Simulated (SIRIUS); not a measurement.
## Energy of WO3 along an even scaling of the cell

System: WO3 (4 atoms in the cell).
Method: Kohn-Sham DFT of a periodic cell, PBEsol, dojo-sr-pbesol-0.4.1-standard, no spin polarisation (SIRIUS 7.12.0).

The 7 runs differ only in the geometry, by an even scaling of the cell at fixed fractional positions. The structure derives from a Materials Project entry.

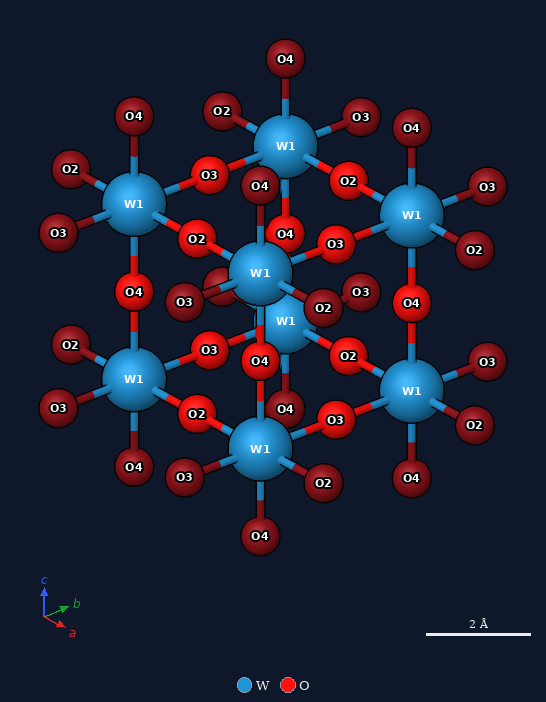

Figure 1. The structure of run 4 (ball-and-stick view of the cell of the calculation, seen at an oblique angle; neighbours outside the cell are drawn fainter; atoms are numbered from 1 in the order of the input). An atom can appear more than once, as a periodic image.

**Input of run 4**
```
{
  "control": {
    "processing_unit": "cpu",
    "verbosity": 2,
    "num_bands_to_print": 25,
    "print_forces": true,
    "print_stress": true
  },
  "parameters": {
    "electronic_structure_method": "pseudopotential",
    "xc_functionals": ["XC_GGA_X_PBE_SOL", "XC_GGA_C_PBE_SOL"],
    "gk_cutoff": 9.2,
    "pw_cutoff": 18.4,
    "ngridk": [7, 7, 7],
    "shiftk": [0, 0, 0],
    "smearing": "fermi_dirac",
    "smearing_width": 0.0018374661,
    "num_bands": 25,
    "num_mag_dims": 0,
    "num_dft_iter": 100,
    "energy_tol": 1e-08,
    "density_tol": 1e-06
  },
  "iterative_solver": {
    "type": "davidson",
    "min_tolerance": 1e-10
  },
  "mixer": {
    "type": "anderson",
    "beta": 0.7,
    "max_history": 8
  },
  "settings": {
    "tol_ne": 1e-10,
    "pseudo_grid_cutoff": 6.5
  },
  "unit_cell": {
    "lattice_vectors": [
      [7.19268455175, 0.0, 0.0],
      [0.0, 7.19268455175, 0.0],
      [0.0, 0.0, 7.19268455175]
    ],
    "atom_coordinate_units": "lattice",
    "atom_types": ["W", "O"],
    "atom_files": {
      "W": "W.json",
      "O": "O.json"
    },
    "atoms": {
      "W": [
        [0.0, 0.0, 0.0]
      ],
      "O": [
        [0.5, 0.0, 0.0],
        [0.0, 0.5, 0.0],
        [0.0, 0.0, 0.5]
      ]
    }
  }
}
```

Command:
```bash
upf_to_json W.upf
upf_to_json O.upf
OMP_NUM_THREADS=1 sirius.scf --input=sirius.json --output=out.json --task=0
```

Lattice vectors (Å) and fractional positions of run 4:
```
   3.806205    0.000000    0.000000
   0.000000    3.806205    0.000000
   0.000000    0.000000    3.806205
W   0.000000  0.000000  0.000000
O   0.500000  0.000000  0.000000
O   0.000000  0.500000  0.000000
O   0.000000  0.000000  0.500000
```

Run 5 has the same physical settings and fractional positions; its lattice vectors (Å) are:
```
   3.831412    0.000000    0.000000
   0.000000    3.831412    0.000000
   0.000000    0.000000    3.831412
```

**Results, with one run withheld**

```csv
run,volume per atom (Å³),"free energy per atom, from the lowest run given (meV)",pressure (GPa),gap on the mesh (eV)
1,12.958,30.53,14.77,0.74
2,13.234,10.48,8.49,0.71
3,13.510,0.66,2.87,0.68
4,13.785,0.00,−2.16,0.66
5,14.061,?,?,?
6,14.337,22.43,−10.69,0.60
7,14.612,43.88,−14.29,0.57
```

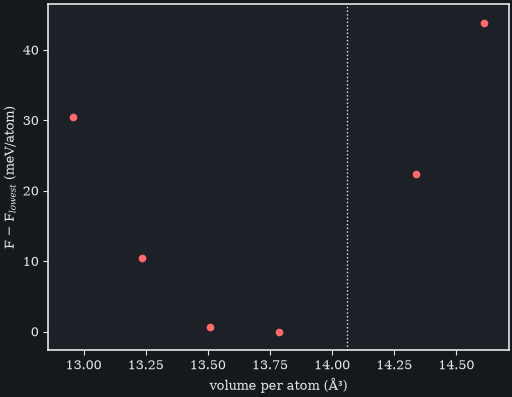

Figure 2. Free energy per atom of the runs given; the dotted line marks run 5.

Estimate the energy of run 5 from the others.

A cubic polynomial in V^(−2/3) (the Birch–Murnaghan form), fitted to the 6 runs given, misses them by at most 0.01 meV per atom. With x = V^(−2/3) − 0.17450 Å⁻², it reads F = −0.62767 − 669.33 x + 7.7443e+05 x² + 8.6144e+05 x³ (meV per atom). At run 5 it gives 7.53 meV per atom, and the run itself gives 7.55. The slope of the fit gives a pressure −dF/dV of −6.59 GPa there, and the run prints −6.66 GPa. The two needn't agree exactly: the fit is approximate, and the printed stress carries an error of its own. The fit has its minimum at 13.668 Å³ per atom, where V d²F/dV² gives 247 GPa: the bulk modulus at this level, since symmetry fixes the shape and the positions. The gap on the mesh goes, without turning, from 0.74 eV in run 1 to 0.57 eV in run 7; run 5 has 0.63 eV. These are gaps of this functional on this mesh, which can miss the band edges; they aren't the measured gap.

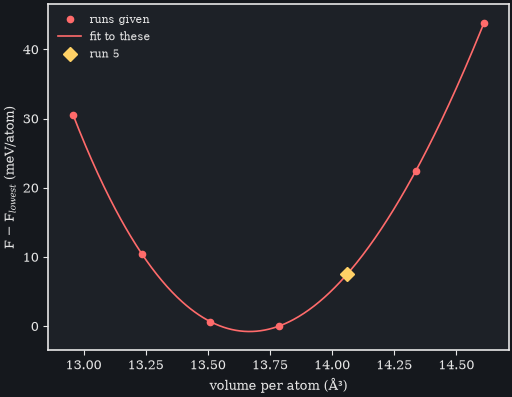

Figure 3. The fit and the withheld run.

**Some lines of the output (run 5)**
```
[...]
[find] Free energy (E-TS)             :    -125.36167358 (Ha),    -250.72334717 (Ry)
[find] band gap (eV)                  :       0.62722130
[find] Efermi                         :       0.21888394
[find] Total energy                   :    -125.36166539 (Ha),    -250.72333079 (Ry)
[find] Free energy (E-TS)             :    -125.36167359 (Ha),    -250.72334718 (Ry)
[find] band gap (eV)                  :       0.62724586
[find] Efermi                         :       0.21888188
[find] Total energy                   :    -125.36166539 (Ha),    -250.72333078 (Ry)
[find] band gap (eV)                  :       0.62719943
[find] Efermi                         :       0.21888321
[find] band gap (eV)                  :       0.62722131
[find] Efermi                         :       0.21888233
[find] band gap (eV)                  :       0.62721436
[find] Efermi                         :       0.21888270
```

Notes: Spin–orbit coupling is left out, which matters for W.

Timing: 7 timed runs behind this (PBEsol single point; inputs of 4 atoms) needed 39 to 60 s of wall time each (median 44 s), on one thread of Intel Xeon 6975P-C (Granite Rapids). The hosts were shared, so the times are rough.
